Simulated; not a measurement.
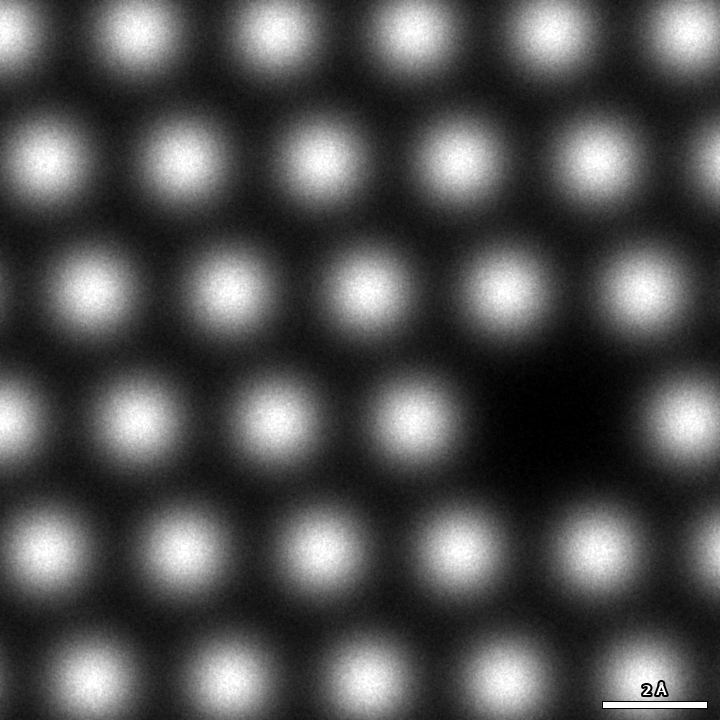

Z-contrast image of Cd (Fm-3m, No. 225) along [110]. Simulation: incoherent imaging, intensity Z^1.8 per atom, probe width 1.30 Å, thin sample. The probe carries 25 % of its weight in a tail 2.5 times as wide. Shot noise was added.

The sample is 1 repeat (3.1 Å) thick. One point defect was put into the perfect crystal, without relaxing the atoms around it. Brightness is counted from the darkest point of the image. Host structure: coordinates from a relaxation with the program, DFT PBEsol, scalar-relativistic, plane waves, PAW.

Question: Where is the defect (in Å from the left and the top edge), and what does its contrast suggest?

Answer: At about 11 Å from the left and 8 Å from the top. The column has all but vanished there, which points to a vacancy or a much lighter atom. The column holds 1 atom (Cd) through the sample, and one Cd atom is missing, so its peak vanishes.

Time and hardware: the PBEsol cell relaxation behind this took 21 s of wall time on one thread (processor not recorded). The program was a development build.
